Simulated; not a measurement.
**BN: a changed input and its effect**

System: BN (R-3m, 8 atoms in the cell).
Method of run A: DFT PBEsol, scalar-relativistic, plane waves, PAW, PAW set soft_1, no spin polarisation.

The structure derives from an entry of the Crystallography Open Database. Text and figures count atoms from 1; the logs count them from 0 in places.

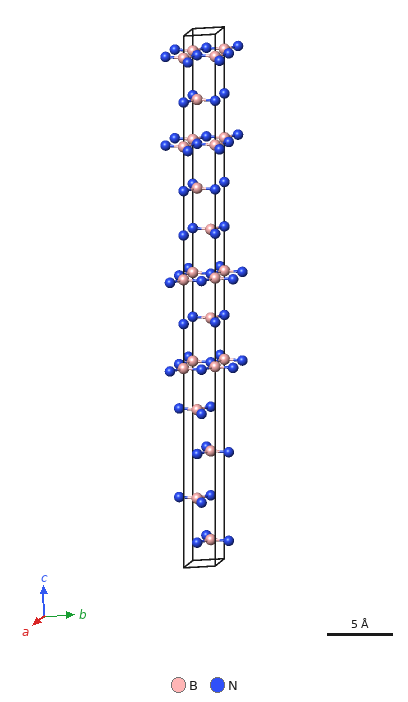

Figure 1. The structure as given in the input (ball-and-stick view of the cell 3 times as large as that of the calculation, set on its symmetry axes, seen slightly off an axis; bonded neighbours outside the cell are drawn too). Near neighbours in the crystal (not all of them lie inside the picture): B has 3 N at 1.45 Å; N has 3 B at 1.45 Å.

**Input, run A**
```yaml
crystal:
  lattice:
    - [-2.5037762076, 0.0, 0.0]
    - [-1.2518881038, -2.1683338012, 0.0]
    - [-1.2518881038, -0.7227779337, 14.0681940116]
  atoms:
    - { symbol: B, position: [0.0416666667, 0.0416666667, 0.875] }
    - { symbol: B, position: [0.2083333333, 0.2083333333, 0.375] }
    - { symbol: B, position: [0.625, 0.625, 0.125] }
    - { symbol: B, position: [0.4583333333, 0.4583333333, 0.625] }
    - { symbol: "N", position: [0.2916666667, 0.2916666667, 0.125] }
    - { symbol: "N", position: [0.125, 0.125, 0.625] }
    - { symbol: "N", position: [0.375, 0.375, 0.875] }
    - { symbol: "N", position: [0.5416666667, 0.5416666667, 0.375] }
basis:
  ecutwfc: 520.0
kpoints:
  mp_grid: { grid: [10, 10, 2] }
hamiltonian:
  xc: pbesol
  pseudopotentials: { kind: paw, paw: { folder: soft_1 } }
scf:
  occupations: { method: gaussian, width: 0.05 }
output:
  forces: true
  stress: true
  eigenvalues: true
```

Launched with:
```bash
dft run input.yaml --threads 2 --pin off --max-ram 4096MiB --backend cpu --events-out ev --progress --plain --runs-dir out
```

Hardware: 2 threads of Arm Neoverse N1, 98 GiB of memory available, shared host.

**Output, shortened to warnings, some set-up lines, iterations and results (run A)**
```
Warning: [file] the record states the generating functional pbe (its physics header spells it `PBE`), which answers neither for hamiltonian.xc's functional nor for the pbesol family's — results may be inconsistent (PPs are generated against a specific XC)
Warning: [file] the record states the generating functional pbe (its physics header spells it `PBE`), which answers neither for hamiltonian.xc's functional nor for the pbesol family's — results may be inconsistent (PPs are generated against a specific XC)
Warning: crystal.symmetry: narrowed to the stabiliser of the k-point mesh — unitary ops 12 → 4; excluded 8 operations that carry a point of the 10×10×2 mesh (shift [0, 0, 0]) off the mesh (the run samples exactly the mesh kpoints.mp_grid names, as under crystal.symmetry.detect: false, and its converged state has the mesh's symmetry, not the crystal's; ε∞, the Born charges and the force constants …
Basis set: ecut = 520 eV, 2093 PW (Γ), exchange–correlation on 40×40×216 points (8 copies of the dense FFT grid, shifted against one another)
Symmetry: 4 space group operations
k-points: 62 of 200
Initial density: superposition of atomic densities (chi_scale 0.1, normalization cell, long waves kept (reshape's long-wave potential 0.01 eV rms))
[...]
SCF iter   1: F=—  HF=-2140.323538 eV  |F-HF|=—  |Δ(HF+E_count)|=         —  Δρ=1.38e-1  dr2=1.44e1  ethr=3.10e-3  ⟨swp⟩=6.3  Hψ=7621  notcnv=0
SCF iter   2: F=—  HF=-2135.456258 eV  |F-HF|=—  |Δ(HF+E_count)|=    4.87e0  Δρ=4.55e-2  dr2=1.04e0  ethr=3.10e-3  ⟨swp⟩=3.3  Hψ=3593  notcnv=0  defer=227
SCF iter   3: F=—  HF=-2135.139463 eV  |F-HF|=—  |Δ(HF+E_count)|=   3.17e-1  Δρ=1.21e-2  dr2=5.35e-2  ethr=3.10e-3  ⟨swp⟩=3.2  Hψ=2920  notcnv=0  defer=226
SCF iter   4: F=—  HF=-2135.137466 eV  |F-HF|=—  |Δ(HF+E_count)|=   2.00e-3  Δρ=1.44e-3  dr2=7.12e-4  ethr=1.67e-4  ⟨swp⟩=3.0  Hψ=2846  notcnv=0  defer=226
SCF iter   5: F=—  HF=-2135.137811 eV  |F-HF|=—  |Δ(HF+E_count)|=   3.45e-4  Δρ=8.61e-5  dr2=8.82e-6  ethr=2.22e-6  ⟨swp⟩=2.8  Hψ=2372  notcnv=0  defer=102
SCF iter   6: F=—  HF=-2135.137804 eV  |F-HF|=—  |Δ(HF+E_count)|=   7.21e-6  Δρ=4.59e-5  dr2=5.66e-6  ethr=2.76e-8  ⟨swp⟩=2.3  Hψ=2128  notcnv=0  defer=102
SCF iter   7: F=—  HF=-2135.137803 eV  |F-HF|=—  |Δ(HF+E_count)|=   1.18e-6  Δρ=1.25e-5  dr2=1.53e-7  ethr=1.77e-8  ⟨swp⟩=2.1  Hψ=1766  notcnv=0  defer=102
SCF iter   8: F=-2135.137803 eV  HF=-2135.137803 eV  |F-HF|=1.64e-8  |Δ(HF+E_count)|=   5.79e-8  Δρ=3.73e-6  dr2=2.95e-8  ethr=3.13e-10  ⟨swp⟩=11.8  Hψ=7513  notcnv=0
SCF 1 converged in 8 iterations: F = -2135.137803 eV  dr2 = 2.95e-8
SCF converged after 8 iterations
Free energy (F): -2135.137803 eV
Harris-Foulkes:  -2135.137803 eV  (|F-HF|=1.64e-8)
Internal energy: -2135.137803 eV  (E = F + TS)
E sigma→0 (E₀):  -2135.137803 eV
Fermi energy:    6.163424 eV
--- Per-component energies (eV) ---
  E_band       = -97.318988
  E_kinetic    = 722.869757
  E_local      = -1436.113127  (includes V_loc(G=0)·N_el)
  E_nonlocal   = 173.485125
  E_hartree    = 494.403304
  E_xc         = -363.854314
  E_vxc        = -450.755140  (∫ρ·V_xc dr)
  E_paw        = -796.593987  (= ΣΔE_a)
  E_vpaw       = -95.611463  (= ΣTr[D̂ρ^β])
  E_aug_tail   = -0.000133  (compensation charges beyond the density's cutoff)
  E_ewald      = -929.505666
  E_core_change = 0.171239  (= ΣΔE_core)
  E_smearing   = -0.000000  (= −TS)
  E_closure    = 0.000000  (closes the sum)
  Σ components = -2135.137803   (vs F -2135.137803, Δ=0.00e0)
--- Forces (eV/Å), atoms counted from 1 ---
  atom   1  B     -0.00000001    -0.00000001    -0.03233813
  atom   2  B     -0.00000005    -0.00000003     0.00012388
  atom   3  B      0.00000001     0.00000001     0.03233813
  atom   4  B      0.00000005     0.00000003    -0.00012388
  atom   5  N     -0.00000004    -0.00000002     0.01775547
  atom   6  N     -0.00000008    -0.00000005    -0.00012228
  atom   7  N      0.00000004     0.00000002    -0.01775547
  atom   8  N      0.00000008     0.00000005     0.00012228
  max |Σ_I F_I| component: 1.79e-18 eV/Å
--- Stress (GPa, compression-positive) ---
       -0.118889      -0.000008       0.000037
       -0.000008      -0.118880       0.000021
        0.000037       0.000021       0.391475
  P = ⅓ Tr σ = 0.0512 GPa (0.512 kbar)
```

The input of run B differs as follows (lines with − go, lines with + come):
```diff
-  xc: pbesol
+  xc: revpbe
+  algorithm: density_mixing
```

What does this change do to the results?

The total energies belong to different methods, so their difference says nothing on which is more stable or more accurate. The gap on the mesh goes from 4.05 to 4.25 eV. The pressure goes from 0.05 to 5.47 GPa. The functional changes from PBEsol to revPBE. Along LDA, PBEsol, PBE and RPBE the binding weakens and the preferred volume grows, so the same cell is under more pressure with the later ones. The number of SCF iterations is the same.

**Output, shortened to warnings, some set-up lines, iterations and results (run B)**
```
Warning: crystal.symmetry: narrowed to the stabiliser of the k-point mesh — unitary ops 12 → 4; excluded 8 operations that carry a point of the 10×10×2 mesh (shift [0, 0, 0]) off the mesh (the run samples exactly the mesh kpoints.mp_grid names, as under crystal.symmetry.detect: false, and its converged state has the mesh's symmetry, not the crystal's; ε∞, the Born charges and the force constants …
Basis set: ecut = 520 eV, 2093 PW (Γ), exchange–correlation on 40×40×216 points (8 copies of the dense FFT grid, shifted against one another)
Symmetry: 4 space group operations
k-points: 62 of 200
Initial density: superposition of atomic densities (chi_scale 0.1, normalization cell, long waves kept (reshape's long-wave potential 0.01 eV rms))
[...]
SCF iter   1: F=—  HF=-2182.453491 eV  |F-HF|=—  |Δ(HF+E_count)|=         —  Δρ=1.42e-1  dr2=1.54e1  ethr=3.10e-3  ⟨swp⟩=6.3  Hψ=7599  notcnv=0
SCF iter   2: F=—  HF=-2177.490261 eV  |F-HF|=—  |Δ(HF+E_count)|=    4.96e0  Δρ=4.67e-2  dr2=1.16e0  ethr=3.10e-3  ⟨swp⟩=3.7  Hψ=3711  notcnv=0  defer=228
SCF iter   3: F=—  HF=-2177.232041 eV  |F-HF|=—  |Δ(HF+E_count)|=   2.58e-1  Δρ=1.29e-2  dr2=6.37e-2  ethr=3.10e-3  ⟨swp⟩=3.2  Hψ=2913  notcnv=0  defer=227
SCF iter   4: F=—  HF=-2177.242963 eV  |F-HF|=—  |Δ(HF+E_count)|=   1.09e-2  Δρ=1.62e-3  dr2=9.95e-4  ethr=1.99e-4  ⟨swp⟩=2.5  Hψ=2613  notcnv=0  defer=227
SCF iter   5: F=—  HF=-2177.244031 eV  |F-HF|=—  |Δ(HF+E_count)|=   1.07e-3  Δρ=1.27e-4  dr2=9.31e-6  ethr=3.11e-6  ⟨swp⟩=2.0  Hψ=2204  notcnv=0  defer=103
SCF iter   6: F=—  HF=-2177.244007 eV  |F-HF|=—  |Δ(HF+E_count)|=   2.44e-5  Δρ=5.81e-5  dr2=1.09e-5  ethr=2.91e-8  ⟨swp⟩=2.0  Hψ=2294  notcnv=0  defer=103
SCF iter   7: F=—  HF=-2177.244005 eV  |F-HF|=—  |Δ(HF+E_count)|=   2.24e-6  Δρ=1.45e-5  dr2=4.12e-7  ethr=2.91e-8  ⟨swp⟩=2.0  Hψ=1920  notcnv=0  defer=103
SCF iter   8: F=-2177.244005 eV  HF=-2177.244005 eV  |F-HF|=1.80e-9  |Δ(HF+E_count)|=   8.31e-9  Δρ=3.47e-6  dr2=1.06e-8  ethr=3.13e-10  ⟨swp⟩=12.6  Hψ=7857  notcnv=0
SCF 1 converged in 8 iterations: F = -2177.244005 eV  dr2 = 1.06e-8
SCF converged after 8 iterations
Free energy (F): -2177.244005 eV
Harris-Foulkes:  -2177.244005 eV  (|F-HF|=1.80e-9)
Internal energy: -2177.244005 eV  (E = F + TS)
E sigma→0 (E₀):  -2177.244005 eV
Fermi energy:    6.440901 eV
--- Per-component energies (eV) ---
  E_band       = -92.017604
  E_kinetic    = 726.025274
  E_local      = -1438.350509  (includes V_loc(G=0)·N_el)
  E_nonlocal   = 169.412206
  E_hartree    = 499.041775
  E_xc         = -369.069480
  E_vxc        = -454.436752  (∫ρ·V_xc dr)
  E_paw        = -834.706480  (= ΣΔE_a)
  E_vpaw       = -92.749805  (= ΣTr[D̂ρ^β])
  E_aug_tail   = -0.000103  (compensation charges beyond the density's cutoff)
  E_ewald      = -929.505666
  E_core_change = -0.091021  (= ΣΔE_core)
  E_smearing   = -0.000000  (= −TS)
  E_closure    = -0.000000  (closes the sum)
  Σ components = -2177.244005   (vs F -2177.244005, Δ=0.00e0)
--- Forces (eV/Å), atoms counted from 1 ---
  atom   1  B     -0.00000065    -0.00000037    -0.03176291
  atom   2  B     -0.00000051    -0.00000029     0.00009321
  atom   3  B      0.00000065     0.00000037     0.03176291
  atom   4  B      0.00000051     0.00000029    -0.00009321
  atom   5  N     -0.00000028    -0.00000016     0.01789661
  atom   6  N     -0.00000032    -0.00000018    -0.00006470
  atom   7  N      0.00000028     0.00000016    -0.01789661
  atom   8  N      0.00000032     0.00000018     0.00006470
  max |Σ_I F_I| component: 8.47e-18 eV/Å
--- Stress (GPa, compression-positive) ---
        6.597498      -0.000009       0.000037
       -0.000009       6.597509       0.000021
        0.000037       0.000021       3.209221
  P = ⅓ Tr σ = 5.4681 GPa (54.681 kbar)
```

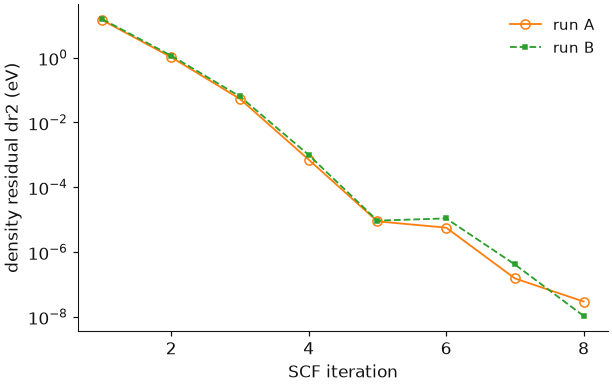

Figure 2. Convergence of the two runs: density residual dr2 against the SCF iteration. Run A takes 8 iterations in all, and run B takes 8.

**The two runs side by side**

| quantity | run A | run B |
| --- | --- | --- |
| outcome | converged | converged |
| free energy per atom (eV) | −266.8922 | −272.1555 |
| gap on the mesh (eV) | 4.05 | 4.25 |
| pressure (GPa) | 0.05 | 5.47 |
| largest force (eV/Å) | 0.032 | 0.032 |
| SCF iterations | 8 | 8 |
| irreducible k-points | 62 | 62 |
| plane waves at Γ | 2093 | 2093 |
| wall time (shared host) | 9.7 s | 11 s |

For run A: Warnings: the PAW datasets were made with another functional; the k-point mesh lowers the symmetry that the run can use. For run B: Warnings: the k-point mesh lowers the symmetry that the run can use.
